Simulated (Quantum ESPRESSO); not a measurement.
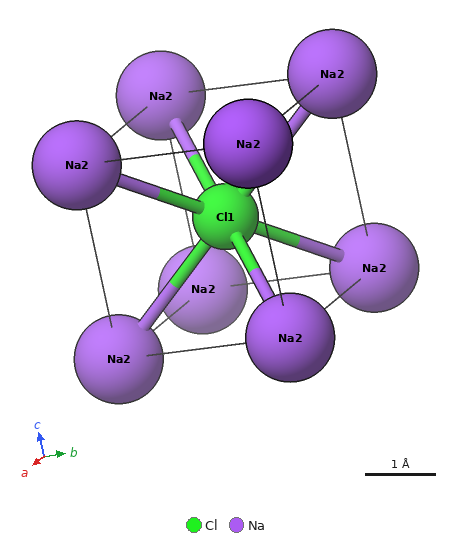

**Figure 1.** The input geometry (ball-and-stick view of the reduced cell, seen slightly off an axis; atoms are numbered from 1 in the order of the input). An atom can appear more than once, as a periodic image.

## Geometry relaxation of NaCl (part 1 of 2)

NaCl (Immm, 2 atoms in the cell), computed with Kohn-Sham DFT of a periodic cell, PBE, SSSP 1.3 efficiency PBE, no spin polarisation (Quantum ESPRESSO 7.5).

The structure derives from a Materials Project entry.

### The input
```
&CONTROL
  calculation = 'relax'
  prefix = 'pwscf'
  outdir = './tmp'
  pseudo_dir = './pseudo'
  tprnfor = .true.
  tstress = .true.
  disk_io = 'low'
  nstep = 40
  forc_conv_thr = 0.0004
  etot_conv_thr = 1d-05
/
&SYSTEM
  ibrav = 0
  nat = 2
  ntyp = 2
  ecutwfc = 55
  ecutrho = 440
  nbnd = 14
  occupations = 'smearing'
  smearing = 'fd'
  degauss = 0.00367493
/
&ELECTRONS
  conv_thr = 4d-10
  electron_maxstep = 120
  mixing_beta = 0.5
/
&IONS
  ion_dynamics = 'bfgs'
/
ATOMIC_SPECIES
Cl    35.4500 cl_pbe_v1.4.uspp.F.UPF
Na    22.9898 na_pbe_v1.5.uspp.F.UPF
CELL_PARAMETERS angstrom
  -0.0139703161    2.7940632177    2.7940632177
   2.7940632177   -0.0139703161    2.7940632177
   2.7800929016    2.7800929016    0.0000000000
ATOMIC_POSITIONS angstrom
Cl     2.7800929016    2.7800929016    2.7940632177
Na     0.0000000000    0.0000000000    0.0000000000
K_POINTS automatic
8 8 8 0 0 0
```

Machine: 1 thread of Arm Neoverse V1, 24 GiB of memory available, shared host.

Launch command:
```bash
OMP_NUM_THREADS=1 pw.x -in pw.in > pw.out
```

### Output
```
This program is part of the open-source Quantum ESPRESSO suite
     for quantum simulation of materials; please cite
         "P. Giannozzi et al., J. Phys.:Condens. Matter 21 395502 (2009);
         "P. Giannozzi et al., J. Phys.:Condens. Matter 29 465901 (2017);
         "P. Giannozzi et al., J. Chem. Phys. 152 154105 (2020);
          URL
     in publications or presentations arising from this work. More details at

     Message from routine setup:
     using ibrav=0 with symmetry is DISCOURAGED, use correct ibrav instead

     G-vector sticks info
     --------------------
     sticks:   dense  smooth     PW     G-vecs:    dense   smooth      PW
     Sum        1687     847    253                45795    16289    2733

     Using Slab Decomposition

     bravais-lattice index     =            0
     lattice parameter (alat)  =       7.4671  a.u.
     unit-cell volume          =     294.3909 (a.u.)^3
     number of atoms/cell      =            2
     number of atomic types    =            2
     number of electrons       =        16.00
     number of Kohn-Sham states=           14
     kinetic-energy cutoff     =      55.0000  Ry
     charge density cutoff     =     440.0000  Ry
     scf convergence threshold =      4.0E-10
     mixing beta               =       0.5000
     number of iterations used =            8  plain     mixing
     energy convergence thresh.=      1.0E-05
     force convergence thresh. =      4.0E-04
     Exchange-correlation=  SLA  PW   PBX  PBC
                           (   1   4   3   4   0   0   0)
     nstep                     =           40

     celldm(1)=   7.467114  celldm(2)=   0.000000  celldm(3)=   0.000000
     celldm(4)=   0.000000  celldm(5)=   0.000000  celldm(6)=   0.000000

     crystal axes: (cart. coord. in units of alat)
               a(1) = (  -0.003536   0.707102   0.707102 )
               a(2) = (   0.707102  -0.003536   0.707102 )
               a(3) = (   0.703567   0.703567   0.000000 )

     reciprocal axes: (cart. coord. in units 2 pi/alat)
               b(1) = ( -0.703593  0.703593  0.707111 )
               b(2) = (  0.703593 -0.703593  0.707111 )
               b(3) = (  0.710665  0.710665 -0.707111 )

     PseudoPot. # 1 for Cl read from file:
     cl_pbe_v1.4.uspp.F.UPF
     Pseudo is Ultrasoft + core correction, Zval =  7.0
     Generated by new atomic code, or converted to UPF format
     Using radial grid of  909 points,  6 beta functions with:
                l(1) =   0
                l(2) =   0
                l(3) =   1
                l(4) =   1
                l(5) =   2
                l(6) =   2
     Q(r) pseudized with  8 coefficients,  rinner =    1.300   1.300   1.300
                                                       1.300   1.300

     PseudoPot. # 2 for Na read from file:
     na_pbe_v1.5.uspp.F.UPF
     Pseudo is Ultrasoft, Zval =  9.0
     Generated by new atomic code, or converted to UPF format
     Using radial grid of  819 points,  5 beta functions with:
                l(1) =   0
                l(2) =   0
                l(3) =   1
                l(4) =   1
                l(5) =   2
     Q(r) pseudized with  8 coefficients,  rinner =    1.250   1.250   1.250
                                                       1.250   1.250

     atomic species   valence    mass     pseudopotential
     Cl                7.00    35.45000     Cl( 1.00)
     Na                9.00    22.98980     Na( 1.00)

      8 Sym. Ops., with inversion, found

   Cartesian axes

     site n.     atom                  positions (alat units)
         1        Cl     tau(   1) = (   0.7035668   0.7035668   0.7071024  )
         2        Na     tau(   2) = (   0.0000000   0.0000000   0.0000000  )

     number of k points=    95  Fermi-Dirac smearing, width (Ry)=  0.0037
                       cart. coord. in units 2pi/alat
        k(    1) = (   0.0000000   0.0000000   0.0000000), wk =   0.0039062
        k(    2) = (   0.0888331   0.0888331  -0.0883889), wk =   0.0156250
        k(    3) = (   0.1776661   0.1776661  -0.1767778), wk =   0.0156250
        k(    4) = (   0.2664992   0.2664992  -0.2651667), wk =   0.0156250
        k(    5) = (  -0.3553323  -0.3553323   0.3535556), wk =   0.0078125
        k(    6) = (   0.0879492  -0.0879492   0.0883889), wk =   0.0156250
        k(    7) = (   0.1767822   0.0008839   0.0000000), wk =   0.0156250
        k(    8) = (   0.2656153   0.0897170  -0.0883889), wk =   0.0312500
        k(    9) = (   0.3544484   0.1785500  -0.1767778), wk =   0.0312500
        k(   10) = (  -0.2673831  -0.4432814   0.4419445), wk =   0.0312500
        k(   11) = (  -0.1785500  -0.3544484   0.3535556), wk =   0.0312500
        k(   12) = (  -0.0897170  -0.2656153   0.2651667), wk =   0.0312500
        k(   13) = (  -0.0008839  -0.1767822   0.1767778), wk =   0.0312500
        k(   14) = (   0.1758983  -0.1758983   0.1767778), wk =   0.0156250
        k(   15) = (   0.2647314  -0.0870652   0.0883889), wk =   0.0312500
        k(   16) = (   0.3535644   0.0017678   0.0000000), wk =   0.0156250
        k(   17) = (   0.4423975   0.0906009  -0.0883889), wk =   0.0312500
        k(   18) = (  -0.1794340  -0.5312306   0.5303334), wk =   0.0312500
        k(   19) = (  -0.0906009  -0.4423975   0.4419445), wk =   0.0312500
        k(   20) = (  -0.0017678  -0.3535644   0.3535556), wk =   0.0312500
        k(   21) = (   0.0870652  -0.2647314   0.2651667), wk =   0.0312500
        k(   22) = (   0.2638475  -0.2638475   0.2651667), wk =   0.0156250
        k(   23) = (   0.3526805  -0.1750144   0.1767778), wk =   0.0312500
        k(   24) = (   0.4415136  -0.0861813   0.0883889), wk =   0.0312500
        k(   25) = (   0.5303467   0.0026517   0.0000000), wk =   0.0156250
        k(   26) = (  -0.0914848  -0.6191797   0.6187223), wk =   0.0312500
        k(   27) = (  -0.0026517  -0.5303467   0.5303334), wk =   0.0312500
        k(   28) = (   0.0861813  -0.4415136   0.4419445), wk =   0.0312500
        k(   29) = (   0.1750144  -0.3526805   0.3535556), wk =   0.0312500
        k(   30) = (  -0.3517966   0.3517966  -0.3535556), wk =   0.0078125
        k(   31) = (  -0.2629636   0.4406297  -0.4419445), wk =   0.0312500
        k(   32) = (  -0.1741305   0.5294627  -0.5303334), wk =   0.0312500
        k(   33) = (  -0.0852974   0.6182958  -0.6187223), wk =   0.0312500
        k(   34) = (  -0.7071289  -0.0035356   0.0000000), wk =   0.0078125
        k(   35) = (   0.0000000   0.0000000   0.1767778), wk =   0.0078125
        k(   36) = (   0.1776661   0.1776661   0.0000000), wk =   0.0078125
        k(   37) = (   0.2664992   0.2664992  -0.0883889), wk =   0.0156250
        k(   38) = (  -0.3553323  -0.3553323   0.5303334), wk =   0.0156250
        k(   39) = (  -0.2664992  -0.2664992   0.4419445), wk =   0.0156250
        k(   40) = (  -0.1776661  -0.1776661   0.3535556), wk =   0.0156250
        k(   41) = (  -0.0888331  -0.0888331   0.2651667), wk =   0.0156250
        k(   42) = (   0.0879492  -0.0879492   0.2651667), wk =   0.0156250
        k(   43) = (   0.3544484   0.1785500   0.0000000), wk =   0.0156250
        k(   44) = (  -0.2673831  -0.4432814   0.6187223), wk =   0.0312500
        k(   45) = (  -0.1785500  -0.3544484   0.5303334), wk =   0.0312500
        k(   46) = (  -0.0897170  -0.2656153   0.4419445), wk =   0.0312500
        k(   47) = (  -0.0008839  -0.1767822   0.3535556), wk =   0.0312500
        k(   48) = (   0.1758983  -0.1758983   0.3535556), wk =   0.0156250
        k(   49) = (   0.3535644   0.0017678   0.1767778), wk =   0.0312500
        k(   50) = (  -0.1794340  -0.5312306   0.7071112), wk =   0.0156250
        k(   51) = (  -0.0906009  -0.4423975   0.6187223), wk =   0.0312500
        k(   52) = (  -0.0017678  -0.3535644   0.5303334), wk =   0.0312500
        k(   53) = (   0.0870652  -0.2647314   0.4419445), wk =   0.0312500
        k(   54) = (  -0.4397458   0.4397458  -0.2651667), wk =   0.0156250
        k(   55) = (  -0.2620796   0.6174119  -0.4419445), wk =   0.0312500
        k(   56) = (  -0.1732466   0.7062450  -0.5303334), wk =   0.0312500
        k(   57) = (  -0.7062450   0.1732466   0.0000000), wk =   0.0156250
        k(   58) = (  -0.6174119   0.2620796  -0.0883889), wk =   0.0312500
        k(   59) = (  -0.5285788   0.3509127  -0.1767778), wk =   0.0312500
        k(   60) = (  -0.3517966   0.3517966  -0.1767778), wk =   0.0156250
        k(   61) = (  -0.1741305   0.5294627  -0.3535556), wk =   0.0156250
        k(   62) = (  -0.0852974   0.6182958  -0.4419445), wk =   0.0312500
        k(   63) = (  -0.7071289  -0.0035356   0.1767778), wk =   0.0156250
        k(   64) = (  -0.5294627   0.1741305   0.0000000), wk =   0.0156250
        k(   65) = (  -0.4406297   0.2629636  -0.0883889), wk =   0.0312500
        k(   66) = (  -0.2638475   0.2638475  -0.0883889), wk =   0.0156250
        k(   67) = (   0.0026517   0.5303467  -0.3535556), wk =   0.0312500
        k(   68) = (  -0.6191797  -0.0914848   0.2651667), wk =   0.0312500
        k(   69) = (  -0.3526805   0.1750144   0.0000000), wk =   0.0156250
        k(   70) = (  -0.1758983   0.1758983   0.0000000), wk =   0.0078125
        k(   71) = (   0.0906009   0.4423975  -0.2651667), wk =   0.0312500
        k(   72) = (  -0.5312306  -0.1794340   0.3535556), wk =   0.0156250
        k(   73) = (   0.0000000   0.0000000   0.3535556), wk =   0.0078125
        k(   74) = (  -0.3553323  -0.3553323   0.7071112), wk =   0.0078125
        k(   75) = (  -0.2664992  -0.2664992   0.6187223), wk =   0.0156250
        k(   76) = (  -0.1776661  -0.1776661   0.5303334), wk =   0.0156250
        k(   77) = (  -0.0888331  -0.0888331   0.4419445), wk =   0.0156250
        k(   78) = (   0.0879492  -0.0879492   0.4419445), wk =   0.0156250
        k(   79) = (  -0.1785500  -0.3544484   0.7071112), wk =   0.0156250
        k(   80) = (  -0.0897170  -0.2656153   0.6187223), wk =   0.0312500
        k(   81) = (  -0.0008839  -0.1767822   0.5303334), wk =   0.0312500
        k(   82) = (  -0.5276949   0.5276949  -0.1767778), wk =   0.0156250
        k(   83) = (  -0.7053611   0.3500288   0.0000000), wk =   0.0156250
        k(   84) = (  -0.6165280   0.4388619  -0.0883889), wk =   0.0312500
        k(   85) = (  -0.4397458   0.4397458  -0.0883889), wk =   0.0156250
        k(   86) = (  -0.5285788   0.3509127   0.0000000), wk =   0.0156250
        k(   87) = (  -0.3517966   0.3517966   0.0000000), wk =   0.0078125
        k(   88) = (  -0.7071289  -0.0035356   0.3535556), wk =   0.0078125
        k(   89) = (  -0.0000000   0.0000000   0.5303334), wk =   0.0078125
        k(   90) = (  -0.1776661  -0.1776661   0.7071112), wk =   0.0078125
        k(   91) = (  -0.0888331  -0.0888331   0.6187223), wk =   0.0156250
        k(   92) = (  -0.6156441   0.6156441  -0.0883889), wk =   0.0156250
        k(   93) = (  -0.7044771   0.5268110   0.0000000), wk =   0.0156250
        k(   94) = (  -0.5276949   0.5276949   0.0000000), wk =   0.0078125
        k(   95) = (   0.0000000   0.0000000  -0.7071112), wk =   0.0039062

     Dense  grid:    45795 G-vectors     FFT dimensions: (  50,  50,  50)

     Smooth grid:    16289 G-vectors     FFT dimensions: (  36,  36,  36)

     Initial potential from superposition of free atoms

     starting charge      15.9937, renormalised to      16.0000

     negative rho (up, down):  1.478E-02 0.000E+00
     Starting wfcs are    9 randomized atomic wfcs +    5 random wfcs

     Self-consistent Calculation

     iteration #  1     ecut=    55.00 Ry     beta= 0.50
     Davidson diagonalization with overlap
     ethr =  1.00E-02,  avg # of iterations =  7.9

     Threshold (ethr) on eigenvalues was too large:
     Diagonalizing with lowered threshold

     Davidson diagonalization with overlap
     ethr =  3.15E-04,  avg # of iterations =  2.6

     negative rho (up, down):  1.508E-02 0.000E+00

     total energy              =    -128.89303002 Ry
     estimated scf accuracy    <       0.04873768 Ry

     iteration #  2     ecut=    55.00 Ry     beta= 0.50
     Davidson diagonalization with overlap
     ethr =  3.05E-04,  avg # of iterations =  2.1

     negative rho (up, down):  1.475E-02 0.000E+00

     total energy              =    -128.90261972 Ry
     estimated scf accuracy    <       0.00222305 Ry

     iteration #  3     ecut=    55.00 Ry     beta= 0.50
     Davidson diagonalization with overlap
     c_bands:  1 eigenvalues not converged
     ethr =  1.39E-05,  avg # of iterations =  5.2

     negative rho (up, down):  1.440E-02 0.000E+00

     total energy              =    -128.90296641 Ry
     estimated scf accuracy    <       0.00054957 Ry

     iteration #  4     ecut=    55.00 Ry     beta= 0.50
     Davidson diagonalization with overlap
     ethr =  3.43E-06,  avg # of iterations =  2.8

     negative rho (up, down):  1.441E-02 0.000E+00

     total energy              =    -128.90303179 Ry
     estimated scf accuracy    <       0.00000422 Ry

     iteration #  5     ecut=    55.00 Ry     beta= 0.50
     Davidson diagonalization with overlap
     ethr =  2.64E-08,  avg # of iterations =  4.0

     negative rho (up, down):  1.439E-02 0.000E+00

     total energy              =    -128.90303889 Ry
     estimated scf accuracy    <       0.00000044 Ry

     iteration #  6     ecut=    55.00 Ry     beta= 0.50
     Davidson diagonalization with overlap
     ethr =  2.74E-09,  avg # of iterations =  2.0

     negative rho (up, down):  1.439E-02 0.000E+00

     total energy              =    -128.90303992 Ry
     estimated scf accuracy    <       0.00000008 Ry

     iteration #  7     ecut=    55.00 Ry     beta= 0.50
     Davidson diagonalization with overlap
     ethr =  4.84E-10,  avg # of iterations =  2.0

     negative rho (up, down):  1.439E-02 0.000E+00

     total energy              =    -128.90304014 Ry
     estimated scf accuracy    <          3.5E-09 Ry

     iteration #  8     ecut=    55.00 Ry     beta= 0.50
     Davidson diagonalization with overlap
     ethr =  2.20E-11,  avg # of iterations =  2.1

     negative rho (up, down):  1.439E-02 0.000E+00

     total energy              =    -128.90304019 Ry
     estimated scf accuracy    <          7.8E-10 Ry

     iteration #  9     ecut=    55.00 Ry     beta= 0.50
     Davidson diagonalization with overlap
     ethr =  4.90E-12,  avg # of iterations =  2.1

     negative rho (up, down):  1.439E-02 0.000E+00

     End of self-consistent calculation

          k = 0.0000 0.0000 0.0000 (  2045 PWs)   bands (ev):

   -47.6531 -19.5695 -19.5689 -19.5683 -11.5140   1.1912   1.2099   1.2293
     6.4227  12.2056  12.2745  12.3432  14.3786  14.3796

          k = 0.0888 0.0888-0.0884 (  2032 PWs)   bands (ev):

   -47.6529 -19.5743 -19.5695 -19.5686 -11.4629   0.8365   1.1476   1.1716
     6.9308  11.7927  12.4063  12.4973  14.1342  14.1505

          k = 0.1777 0.1777-0.1768 (  2019 PWs)   bands (ev):

   -47.6526 -19.5862 -19.5704 -19.5694 -11.3360   0.0745   1.0457   1.0668
     7.9051  11.2809  12.5225  12.5923  14.3460  14.4076

          k = 0.2665 0.2665-0.2652 (  2024 PWs)   bands (ev):

   -47.6523 -19.5979 -19.5713 -19.5702 -11.2034  -0.5560   0.9485   0.9669
     8.4359  11.6415  12.2485  12.3106  15.6811  15.7693

          k =-0.3553-0.3553 0.3536 (  2030 PWs)   bands (ev):

   -47.6521 -19.6027 -19.5716 -19.5706 -11.1467  -0.7936   0.9094   0.9268
     8.5081  12.1003  12.1127  12.1751  16.3799  17.1194

          k = 0.0879-0.0879 0.0884 (  2022 PWs)   bands (ev):

   -47.6529 -19.5734 -19.5699 -19.5690 -11.4640   0.8147   1.1616   1.1860
     6.9284  11.7300  12.4476  12.5372  14.1489  14.1670

          k = 0.1768 0.0009 0.0000 (  2025 PWs)   bands (ev):

   -47.6529 -19.5737 -19.5702 -19.5701 -11.4480   0.8013   1.1076   1.1085
     7.0962  11.4632  12.6556  12.6568  13.4827  14.5891

          k = 0.2656 0.0897-0.0884 (  2021 PWs)   bands (ev):

   -47.6526 -19.5825 -19.5716 -19.5703 -11.3494   0.2536   0.9909   1.0042
     7.9439  10.9309  12.4450  12.9470  13.5467  14.8878

          k = 0.3544 0.1786-0.1768 (  2024 PWs)   bands (ev):

   -47.6523 -19.5935 -19.5726 -19.5714 -11.2216  -0.3469   0.8505   0.8994
     8.7017  11.0441  11.8368  12.7523  14.7454  16.0439

          k =-0.2674-0.4433 0.4419 (  2024 PWs)   bands (ev):

   -47.6521 -19.5999 -19.5733 -19.5721 -11.1405  -0.6739   0.7249   0.8699
     8.8993  11.4382  11.8990  12.4937  16.0894  17.1938

          k =-0.1786-0.3544 0.3536 (  2022 PWs)   bands (ev):

   -47.6521 -19.5984 -19.5740 -19.5712 -11.1583  -0.5990   0.6935   0.9236
     8.9004  11.5462  11.7514  12.4749  15.5758  17.1766

          k =-0.0897-0.2656 0.2652 (  2024 PWs)   bands (ev):

   -47.6524 -19.5899 -19.5735 -19.5699 -11.2632  -0.1615   0.7862   1.0325
     8.5412  11.0603  12.0772  12.7514  13.9957  15.7739

          k =-0.0009-0.1768 0.1768 (  2029 PWs)   bands (ev):

   -47.6527 -19.5796 -19.5717 -19.5690 -11.3892   0.4225   0.9879   1.1359
     7.6120  11.2557  12.5408  12.8155  13.4850  14.6373

          k = 0.1759-0.1759 0.1768 (  2031 PWs)   bands (ev):

   -47.6526 -19.5851 -19.5707 -19.5698 -11.3400   0.0588   1.0632   1.0850
     7.9060  11.2362  12.5620  12.6322  14.3681  14.4304

          k = 0.2647-0.0871 0.0884 (  2023 PWs)   bands (ev):

   -47.6526 -19.5814 -19.5717 -19.5711 -11.3522   0.2465   0.9976   1.0167
     7.9438  10.9187  12.4851  12.9480  13.5762  14.8914

          k = 0.3536 0.0018 0.0000 (  2022 PWs)   bands (ev):

   -47.6525 -19.5829 -19.5734 -19.5733 -11.2960   0.0986   0.8777   0.8778
     8.4246  10.2941  12.0997  13.6759  13.6771  15.1686

          k = 0.4424 0.0906-0.0884 (  2023 PWs)   bands (ev):

   -47.6522 -19.5893 -19.5750 -19.5744 -11.2021  -0.2382   0.6935   0.7755
     9.0565  10.0720  11.6013  13.7957  14.6249  16.1013

          k =-0.1794-0.5312 0.5303 (  2029 PWs)   bands (ev):
```

The PBE relaxation behind this (2 atoms in its input) needed 55 s (wall time) on one thread of Arm Neoverse V1. The machine was shared with other jobs.
